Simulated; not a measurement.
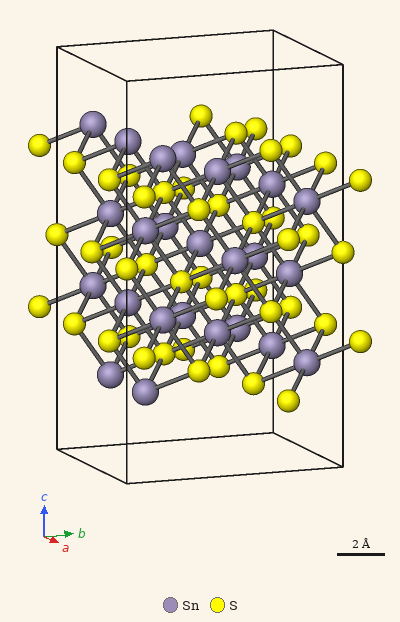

*The input geometry (ball-and-stick view of the 2 × 1 repeat of the cell, with the vacuum cut short, seen slightly off an axis; bonded neighbours outside the cell are drawn too). An atom can appear more than once, as a periodic image.*

## Single-point calculation of SnS (part 1 of 2)

SnS (slab, 20 atoms in the cell), computed with DFT PBEsol, scalar-relativistic, plane waves, PAW, no spin polarisation.

The structure derives from an entry of the Crystallography Open Database. It belongs to a series of runs on one base structure; here: (2 1 1) slab cut from the bulk. Figures and captions count atoms from 1; the log counts them from 0 in places.

The program's output
```
Engine: dft, x86_64-unknown-linux-gnu
Pseudopotentials: kind: paw
Pseudopotential: Sn, paw, valence charge 14, recommended cutoff 420 eV (normal), Sn.paw
Pseudopotential: S, paw, valence charge 6, recommended cutoff 420 eV (normal), S.paw
Functional definition: PBEsol
  exchange = pbesol_x
  correlation = pbesol_c
Crystal: 20 atoms, lattice volume = 1030.547 Å³
Basis set: ecut = 420 eV, 20125 PW (Γ), exchange–correlation on 60×144×360 points (8 copies of the dense FFT grid, shifted against one another)
Bands: 120, of which v1, the nominal top of the filled ones, is band 100 counted from 1 (99 counted from 0)
Symmetry: 2 space group operations
k-points: 8 of 21 (time reversal used)
Non-local potential: Sn, projectors of the file, l = 0: 2, l = 1: 2, l = 2: 2, l = 3: 2
Non-local potential: S, projectors of the file, l = 0: 2, l = 1: 2, l = 2: 2
PAW form: soft (Blöchl's): semilocal exchange-correlation on the pseudo side does not see the compensation charge
PAW frozen core: Sn, regenerated for the run's functional, and the local potential with it (the file was generated under x = pbe(κ = 0.804, μ = 0.2195149727645171), c = pbe(β = 0.06672455060314922))
PAW frozen core: S, regenerated for the run's functional, and the local potential with it (the file was generated under x = pbe(κ = 0.804, μ = 0.2195149727645171), c = pbe(β = 0.06672455060314922))
PAW one-centre angular grid: Sn, 590 points (default); XC on 64 Gauss nodes
PAW one-centre angular grid: S, 110 points (default); XC on 64 Gauss nodes
Initial density: superposition of atomic densities (neutral atoms: chi_scale 0, normalization atom), corrected by the library's trained network
Initial wavefunctions: pseudopotential atomic-orbital guess
Functional: x = pbesol(κ = 0.804, μ = 0.12345679012345678), c = pbesol(β = 0.046)
SCF iter   1: F=—  HF=-68351.938738 eV  |F-HF|=—  |Δ(HF+E_count)|=         —  Δρ=3.20e-3  dr2=2.78e-1  ethr=1.77e-3  p=-0.000 e·Å  D=-2.38e-11 V/Å  ΔV_dip=0.00 eV  dr2_dipole=6.66e-10  V_vac-E_F(+/−)=4.51/4.51 eV  ⟨swp⟩=7.9  Hψ=4092  notcnv=0  defer=15
efield: sawtooth ramp at fractional position 0.9800 (placed from the atoms, in the widest stretch of the axis that holds none; the zero of the levels goes with the place), width 0.0400; the density the first Hamiltonian is built on has a dipole p = -0.000 e·Å; the dipole correction subtracts the counter field D = -2.38e-11 V/Å, which shifts the + side's vacuum level by +0.00 eV against the − side's; the planar-averaged density in the ramp window peaks in size at 2.0e-6 e/Å³
preconditioner: auto → LDOS  [metal: Δε(μ)=0.028 eV  Ē_g=15.748 eV  σ=0.050 eV  W_gap=0.29  n_scr=176 (ndim 8)  ℏωp=16.4 eV  f_vac=0.481  D(μ)=3.39/eV (n_scr^D=12)  β→1.0]
SCF iter   2: F=—  HF=-68351.922815 eV  |F-HF|=—  |Δ(HF+E_count)|=   1.59e-2  Δρ=2.79e-3  dr2=2.55e-1  ethr=1.39e-4  p=0.000 e·Å  D=1.48e-5 V/Å  ΔV_dip=-0.00 eV  dr2_dipole=7.80e-7  V_vac-E_F(+/−)=4.54/4.54 eV  ⟨swp⟩=3.0  Hψ=1596  notcnv=0  defer=113
SCF iter   3: F=—  HF=-68351.868973 eV  |F-HF|=—  |Δ(HF+E_count)|=   5.38e-2  Δρ=5.32e-4  dr2=1.22e-2  ethr=1.27e-4  p=0.000 e·Å  D=1.04e-6 V/Å  ΔV_dip=-0.00 eV  dr2_dipole=1.45e-12  V_vac-E_F(+/−)=4.53/4.53 eV  ⟨swp⟩=2.0  Hψ=1272  notcnv=0  defer=113
SCF iter   4: F=—  HF=-68351.867299 eV  |F-HF|=—  |Δ(HF+E_count)|=   1.67e-3  Δρ=1.51e-4  dr2=6.13e-4  ethr=6.10e-6  p=-0.000 e·Å  D=-1.53e-6 V/Å  ΔV_dip=0.00 eV  dr2_dipole=2.07e-8  V_vac-E_F(+/−)=4.53/4.53 eV  ⟨swp⟩=2.0  Hψ=1155  notcnv=0  defer=113
SCF iter   5: F=—  HF=-68351.867255 eV  |F-HF|=—  |Δ(HF+E_count)|=   4.49e-5  Δρ=5.10e-5  dr2=9.95e-5  ethr=3.07e-7  p=0.000 e·Å  D=3.50e-7 V/Å  ΔV_dip=-0.00 eV  dr2_dipole=2.10e-8  V_vac-E_F(+/−)=4.53/4.53 eV  ⟨swp⟩=2.8  Hψ=1215  notcnv=0  defer=113
SCF iter   6: F=—  HF=-68351.867684 eV  |F-HF|=—  |Δ(HF+E_count)|=   4.29e-4  Δρ=2.25e-5  dr2=1.54e-5  ethr=4.97e-8  p=0.000 e·Å  D=3.83e-7 V/Å  ΔV_dip=-0.00 eV  dr2_dipole=1.07e-8  V_vac-E_F(+/−)=4.53/4.53 eV  ⟨swp⟩=2.0  Hψ=1264  notcnv=0  defer=113
SCF iter   7: F=—  HF=-68351.867685 eV  |F-HF|=—  |Δ(HF+E_count)|=   1.30e-6  Δρ=1.15e-5  dr2=4.35e-6  ethr=7.68e-9  p=0.000 e·Å  D=1.22e-6 V/Å  ΔV_dip=-0.00 eV  dr2_dipole=2.49e-9  V_vac-E_F(+/−)=4.53/4.53 eV  ⟨swp⟩=2.2  Hψ=1459  notcnv=0  defer=113
SCF iter   8: F=—  HF=-68351.867686 eV  |F-HF|=—  |Δ(HF+E_count)|=   4.38e-7  Δρ=4.60e-6  dr2=4.18e-7  ethr=2.17e-9  p=0.000 e·Å  D=9.83e-7 V/Å  ΔV_dip=-0.00 eV  dr2_dipole=3.25e-10  V_vac-E_F(+/−)=4.53/4.53 eV  ⟨swp⟩=3.0  Hψ=1828  notcnv=0  defer=113
SCF iter   9: F=-68351.867686 eV  HF=-68351.867686 eV  |F-HF|=3.91e-8  |Δ(HF+E_count)|=   2.00e-7  Δρ=1.75e-6  dr2=5.93e-8  ethr=5.00e-11  p=0.000 e·Å  D=8.56e-7 V/Å  ΔV_dip=-0.00 eV  dr2_dipole=6.70e-12  V_vac-E_F(+/−)=4.53/4.53 eV  ⟨swp⟩=22.4  Hψ=9099  notcnv=0
SCF 1 converged in 9 iterations: F = -68351.867686 eV  dr2 = 5.93e-8
  greatest PAW one-centre occupation: 0.993 electrons in one spin orbital (limit 2), on the Sn atom at site 12 (counted from 0), in its partial waves of l = 2
WARN: The output density's exchange-correlation potential varies sharply where the density is thin. Do not read a vacuum level from v_tot or v_xc, or from such a field of the output density. On a cell that repeats whose density bears no net charge and no dipole along the vacuum's axis use v_es (v_loc + v_h of the components); under efield.dipole_correction with no amplitude use v_es + v_field, which holds any external_charges[].barrier, or the levels of the report's work_function block, which leave it out; under a non-zero efield.amplitude the vacuum is tilted and has no level; on a cell that repeats and bears such a dipole with no correction it is tilted too, and efield.dipole_correction with no amplitude gives each side of its ramp a level where efield: is served; in a cell that repeats whose density bears a net charge (total_charge, or a fill off its count) it is curved and has none; of a slab under crystal.periodic whose density bears no net charge use v_es, which has a level on each side, short of where the two are joined; of another it falls or rises all the way out and has none; of a slab beside external_charges read slab_vacuum_level instead, which it has where they leave it neutral. The grid or the basis barely resolves most such structure, and the values can differ between equally converged runs; as a rule a tighter scf.convergence.dr2_threshold does not remove it. Where the density itself ripples (under the LDA too) a higher basis.ecutwfc lessens it. The files hold the spikes' plane waves up to the density's cutoff. Files: v_tot_of_output_density and the like, and their columns of v_z.tsv (output.write_potential); v_xc_of_output_density and the like, and their columns of v_comp_z.tsv (output.write_potential_components). Measured: with its Gaussian average of σ = 0.25 Å subtracted twice, the exchange-correlation potential is over 0.1 eV at 66 of the grid points where the equally averaged density (valence and model cores) is under 1e-3 e/Å³, and 0.187 eV at the most among them, at an averaged density of 9.5e-4 e/Å³. The input density's (outcome.potential() and, of a run that writes arrays, v_tot and v_xc) is over 0.1 eV, so measured, at 71 points of its own thin density, 0.187 eV at the most. See output.write_potential in the manual, Limitations
SCF converged after 9 iterations
Free energy (F): -68351.867686 eV
Harris-Foulkes:  -68351.867686 eV  (|F-HF|=3.91e-8)
Internal energy: -68351.862111 eV  (E = F + TS)
E sigma→0 (E₀):  -68351.864898 eV
Entropy (-TS):   -0.005575 eV (-0.279 meV/atom)
Fermi energy:    1.628000 eV
Dipole field:    D = -0.000001 V/Å  (p = -0.000004 e·Å, saw-weighted, corrected)
Work function:   Φ+ = 4.5258 eV   Φ− = 4.5257 eV
Levels:          The Fermi level and band energies are counted from a zero that moves with the ramp; work functions are not
--- Per-component energies (eV) ---
  E_band       = -2402.188357
  E_kinetic    = 2900.316297
  E_local      = -122461.991135  (includes V_loc(G=0)·N_el)
  E_nonlocal   = -22.854307
  E_hartree    = 61278.556805
  E_xc         = -4750.429011
  E_vxc        = -1834.392968  (∫ρ·V_xc dr)
  E_paw        = -46457.821952  (= ΣΔE_a)
  E_vpaw       = -3540.352167  (= ΣTr[D̂ρ^β])
  E_aug_tail   = 0.000010  (compensation charges beyond the density's cutoff)
  E_efield     = 0.000000  (sawtooth field / dipole correction)
  E_vefield    = 0.000000  (∫n·V_field dr)
  E_ewald      = 41158.893291
  E_core_change = 3.467891  (= ΣΔE_core)
  E_smearing   = -0.005575  (= −TS)
  E_closure    = 0.000000  (closes the sum)
  Σ components = -68351.867686   (vs F -68351.867686, Δ=0.00e0)
--- Forces (eV/Å), atoms counted from 1 ---
  atom   1  Sn     0.00000000     0.34666403     1.21568630
  atom   2  S      0.00000000     0.55280646     1.64286332
  atom   3  Sn     0.00000000    -1.51066504    -1.19888917
  atom   4  S      0.00000000    -0.99494332    -0.45592756
  atom   5  Sn     0.00000000     0.71117094    -1.13407883
  atom   6  S      0.00000000     0.76993518    -0.03118622
  atom   7  Sn     0.00000000    -0.07668918    -0.11515796
  atom   8  S      0.00000000     0.07100311    -0.08282926
  atom   9  Sn     0.00000000     0.27494224     0.14090190
  atom  10  S      0.00000000     0.22939405     0.23142495
  atom  11  Sn     0.00000000    -0.27494526    -0.14090288
  atom  12  S      0.00000000    -0.22939620    -0.23142595
  atom  13  Sn     0.00000000     0.07669430     0.11515759
  atom  14  S      0.00000000    -0.07100150     0.08283201
  atom  15  Sn     0.00000000    -0.71117095     1.13407628
  atom  16  S      0.00000000    -0.76993458     0.03118726
  atom  17  Sn     0.00000000     1.51066322     1.19888524
  atom  18  S      0.00000000     0.99494600     0.45593305
  atom  19  Sn     0.00000000    -0.34666716    -1.21569043
  atom  20  S      0.00000000    -0.55280674    -1.64286072
  max |Σ_I F_I| component: 1.08e-6 eV/Å
--- Stress (GPa, compression-positive) ---
       -1.558486      -0.000000      -0.000000
       -0.000000      -1.879549       0.282472
       -0.000000       0.282472      -1.474113
  P = ⅓ Tr σ = -1.6374 GPa (-16.374 kbar)
--- Band table (eV; the first three rows and the last of 8) ---
  k-point 0: bands = ["-20.5954", "-20.5954", "-20.5767", "-20.5767", "-20.5744", "-20.5744", "-20.5558", "-20.5557", "-20.5491", "-20.5491", "-20.1274", "-20.1151", "-20.0971", "-20.0941", "-20.0912", "-20.0892", "-20.0883", "-20.0867", "-20.0863", "-20.0807", "-19.9286", "-19.9285", "-19.9284", "-19.9283", "-19.8709", "-19.8697", "-19.8665", "-19.8663", "-19.8605", "-19.8604", "-19.8491", "-19.8406", "-19.8330", "-19.8306", "-19.8272", "-19.8265", "-19.8238", "-19.8201", "-19.8174", "-19.8154", "-19.7249", "-19.7248", "-19.6873", "-19.6873", "-19.6828", "-19.6828", "-19.6245", "-19.6245", "-19.6213", "-19.6213", "-12.5108", "-12.0586", "-11.7893", "-11.6821", "-11.5070", "-11.4918", "-11.3920", "-11.1508", "-9.8356", "-9.8215", "-6.3779", "-6.2723", "-6.0575", "-6.0129", "-5.7581", "-5.7155", "-5.2512", "-4.7046", "-4.4731", "-3.6988", "-3.5763", "-2.5755", "-2.4606", "-2.3852", "-2.3148", "-2.1273", "-1.8692", "-1.5766", "-1.4403", "-1.4218", "-1.3640", "-1.2757", "-1.1934", "-1.1492", "-1.0263", "-0.9698", "-0.8492", "-0.7590", "-0.7155", "-0.6348", "-0.2816", "0.1997", "0.5026", "0.5155", "0.6122", "0.6178", "0.6383", "0.9554", "1.1733", "1.6656", "1.9150", "2.4586", "2.4854", "2.5427", "2.9430", "3.1377", "3.2586", "3.3733", "3.4051", "3.5819", "3.6920", "4.0369", "4.0645", "4.3208", "4.5206", "4.5231", "4.5350", "4.6294", "4.7397", "5.1078"]
```

Cost: the PBEsol single point behind this (20 atoms in its input) needed 89 s on 2 threads of Intel Xeon Platinum 8259CL (Skylake/Cascade Lake), with a peak memory of 2 GiB. The command was `dft run input.yaml --threads 2 --pin off --max-ram 5120MiB --backend cpu --events-out ev --progress --plain --runs-dir out`. The host was shared with other jobs. The program was a development build.
